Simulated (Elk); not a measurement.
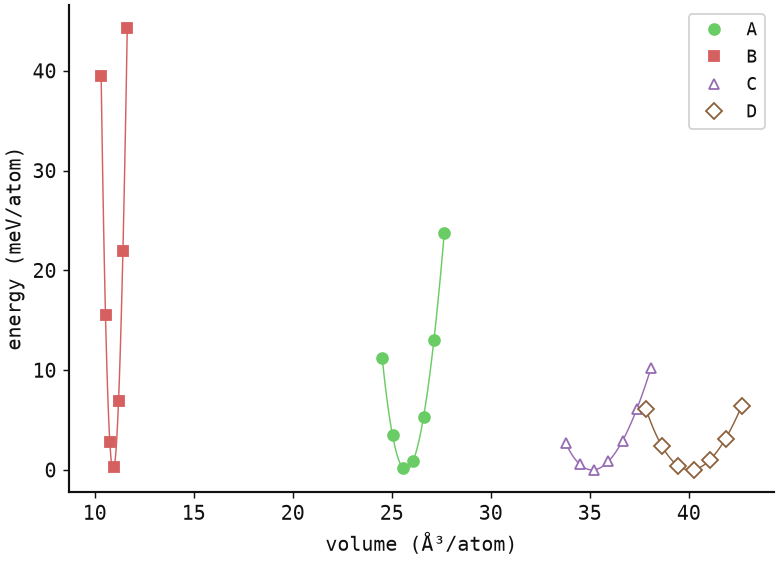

The plot gives the computed energy against volume, with one curve for each compound, for KBr, PbS, RbBr and TaC (all in space group Fm-3m (No. 225)). The labels are replaced by letters.

Computed with Elk 11.2.3 (patched build): all-electron LAPW DFT, no spin polarisation; energies at scaled volumes of the given cell, shape and fractions fixed, counted from the fit's minimum, third-order Birch-Murnaghan fit. Level: PBEsol.

- occupations: Fermi–Dirac
- smearing width: 0.05 eV
- potentials: APW+lo converged

**Which letter stands for which compound?**

A: PbS; B: TaC; C: KBr; D: RbBr.

Keep in mind: spin-orbit coupling left out, heavy elements (PbS).

Cost: 4 timed runs behind this (PBEsol single point; inputs of 2 atoms) took 2 to 7.9 min of wall time each, on 4 threads of various AMD EPYC, Arm Neoverse and Intel Xeon processors. The hosts were shared, so the times are rough.
